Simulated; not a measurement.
System PtS (space group P4_2/mmc, No. 131); source of the atomic positions: the end point of a relaxation with the program, DFT PBE, scalar-relativistic, plane waves, PAW.

```
Pt S
1.0
     3.53158    0.00000    0.00000
     0.00000    3.53158    0.00000
     0.00000    0.00000    6.11225
Pt S
2 2
Direct
  0.50000 0.00000 0.50000
  0.00000 0.50000 0.00000
  0.00000 0.00000 0.75000
  0.00000 0.00000 0.25000
```

Bonds are taken as Pt–S below 2.6 Å; no other contact counts. The graph is simplified in the usual way: terminal and isolated atoms are pruned, two-connected atoms become edges.

Derive the underlying net.

The result is a binodal (4,4)-connected, three-periodic net: S is a 4-connected node; Pt is a 4-connected node, in the ratio 1:1. It is the pts net, known from cooperite, PtS. It is a single net, without interpenetration.

| node | links | point symbol | coordination sequence |
| --- | --- | --- | --- |
| S | 4 | 4²·8⁴ | 4 10 24 42 64 90 124 162 |
| Pt | 4 | 4²·8⁴ | 4 10 24 42 64 92 124 162 |

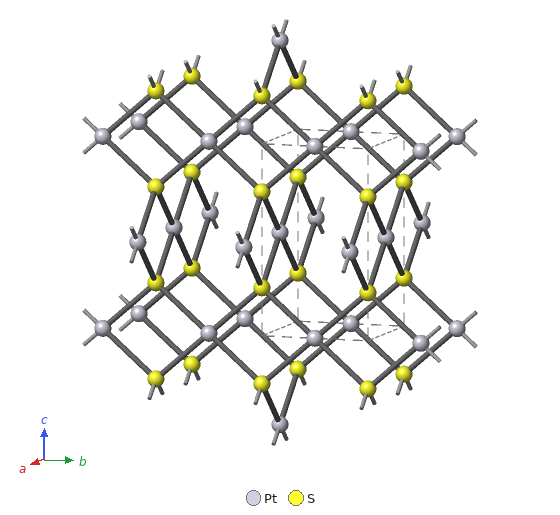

Nodes are coloured by element. Short stubs are edges that leave the cut-out.

Cost: the PBE cell relaxation behind this (4 atoms in its input) took 70 s (wall time) on one thread of Arm Neoverse N1, with a peak memory of 0.46 GiB. Command: `dft run input.yaml --threads 1 --pin off --max-ram 2560MiB --backend cpu --events-out ev --progress --plain --runs-dir out`. The host was shared, and the program was a development build.
